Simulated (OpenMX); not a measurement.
**Energy of Li2S along an even scaling of the cell**

System: Li2S (Fm-3m, 3 atoms in the cell).
Method: Kohn-Sham DFT of a periodic cell, PBE, OpenMX 2013 PBE set, no spin polarisation (OpenMX 3.8.5).

The 7 runs differ only in the geometry, by an even scaling of the cell at fixed fractional positions. The structure derives from an entry of the Crystallography Open Database.

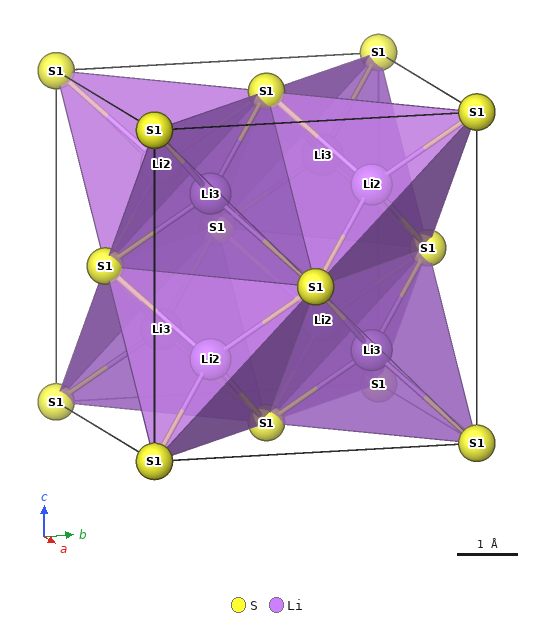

Figure 1. The structure of run 4 (polyhedral view of the cell 4 times as large as that of the calculation, set on its symmetry axes, seen slightly off an axis; polyhedra are completed across the faces of the cell; atoms are numbered from 1 in the order of the input). An atom can appear more than once, as a periodic image.

## Input of run 4
```
System.CurrrentDirectory             ./
System.Name                          Li2S
DATA.PATH                            ./DFT_DATA13
level.of.stdout                      1
level.of.fileout                     0
Species.Number                       2
<Definition.of.Atomic.Species
  S   S7.0-s2p2d1f1          S_PBE13
  Li  Li8.0-s3p2             Li_PBE13
Definition.of.Atomic.Species>

Atoms.Number                         3
Atoms.SpeciesAndCoordinates.Unit     FRAC
<Atoms.SpeciesAndCoordinates
    1  S     0.0000000000    0.0000000000    0.0000000000   3.000  3.000
    2  Li    0.7500000000    0.7500000000    0.7500000000   1.500  1.500
    3  Li    0.2500000000    0.2500000000    0.2500000000   1.500  1.500
Atoms.SpeciesAndCoordinates>

Atoms.UnitVectors.Unit               Ang
<Atoms.UnitVectors
     0.0000000000    2.8445000000    2.8445000000
     2.8445000000    0.0000000000    2.8445000000
     2.8445000000    2.8445000000    0.0000000000
Atoms.UnitVectors>

scf.XcType                           GGA-PBE
scf.SpinPolarization                 off
scf.ElectronicTemperature            580.226
scf.energycutoff                     300.0
scf.maxIter                          100
scf.EigenvalueSolver                 band
scf.Kgrid                            9 9 9
scf.Mixing.Type                      rmm-diisk
scf.Init.Mixing.Weight               0.05
scf.Min.Mixing.Weight                0.001
scf.Max.Mixing.Weight                0.3
scf.Mixing.History                   25
scf.Mixing.StartPulay                8
scf.criterion                        1.0e-8
MD.Type                              nomd
```

Command:
```bash
openmx Li2S.dat -nt 1 > Li2S.std
```

Lattice vectors (Å) and fractional positions of run 4:
```
   0.000000    2.844500    2.844500
   2.844500    0.000000    2.844500
   2.844500    2.844500    0.000000
S   0.000000  0.000000  0.000000
Li  0.750000  0.750000  0.750000
Li  0.250000  0.250000  0.250000
```

Run 3 has the same physical settings and fractional positions; its lattice vectors (Å) are:
```
   0.000000    2.825409    2.825409
   2.825409    0.000000    2.825409
   2.825409    2.825409    0.000000
```

## Results, with one run withheld

```csv
run,volume per atom (Å³),"free energy per atom, from the lowest run given (meV)",gap on the mesh (eV)
1,14.423,17.15,3.73
2,14.730,9.76,3.76
3,15.037,?,?
4,15.344,1.31,3.82
5,15.650,0.00,3.85
6,15.957,0.26,3.87
7,16.264,2.02,3.89
```

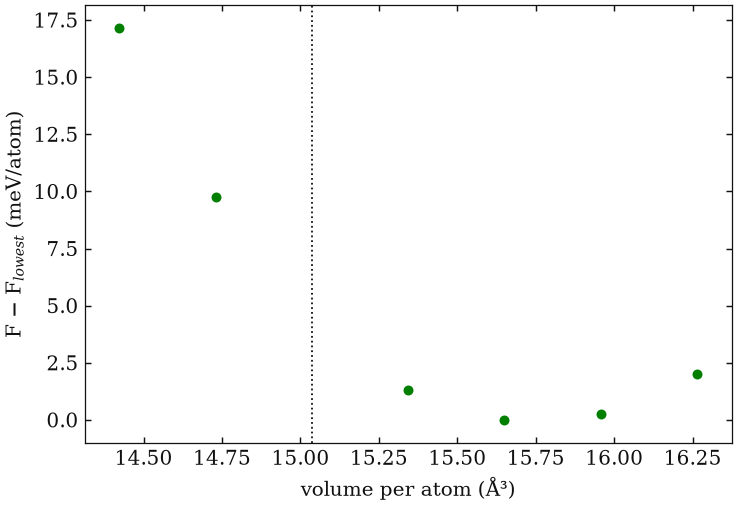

Figure 2. Free energy per atom of the runs given; the dotted line marks run 3.

Estimate the energy of run 3 from the others.

A cubic polynomial in V^(−2/3) (the Birch–Murnaghan form), fitted to the 6 runs given, misses them by at most 0.04 meV per atom. With x = V^(−2/3) − 0.16175 Å⁻², it reads F = 1.1475 + 968.31 x + 1.8692e+05 x² + 2126.9 x³ (meV per atom). At run 3 it gives 4.54 meV per atom, and the run itself gives 4.48. The fit has its minimum at 15.749 Å³ per atom, where V d²F/dV² gives 42.8 GPa: the bulk modulus at this level, since symmetry fixes the shape and the positions. The gap on the mesh goes, without turning, from 3.73 eV in run 1 to 3.89 eV in run 7; run 3 has 3.79 eV. These are gaps of this functional on this mesh, which can miss the band edges; they aren't the measured gap.

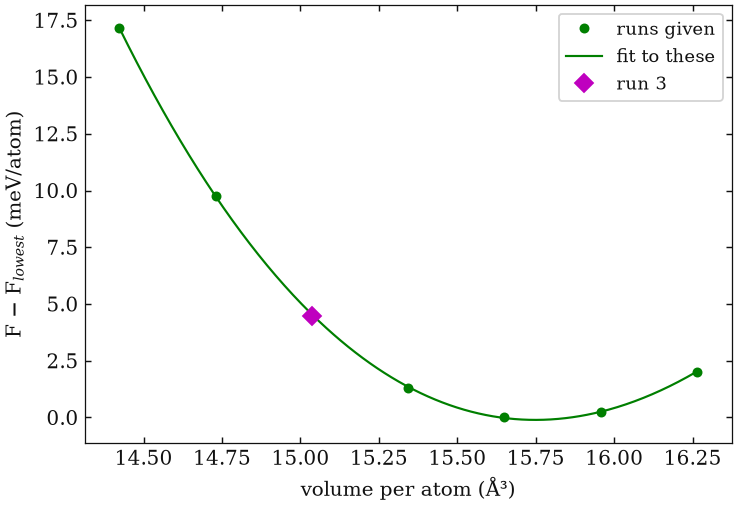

Figure 3. The fit and the withheld run.

## Some lines of the output (run 3)
```
[...]
  Cell_Volume =    304.418045291473 (Bohr^3)
        Total energy (Hartree) at MD = 1
   kloop=0
   kloop=1
   kloop=364
```

Notes: With a small basis of atomic orbitals these values can differ much from converged plane-wave results.

Cost: 7 timed runs behind this (PBE single point; inputs of 3 atoms) took 94 s to 4.4 min of wall time each (median 98 s), on one thread of Arm Neoverse V1 or Intel Xeon Platinum 8259CL (Skylake/Cascade Lake). The hosts were shared with other jobs.
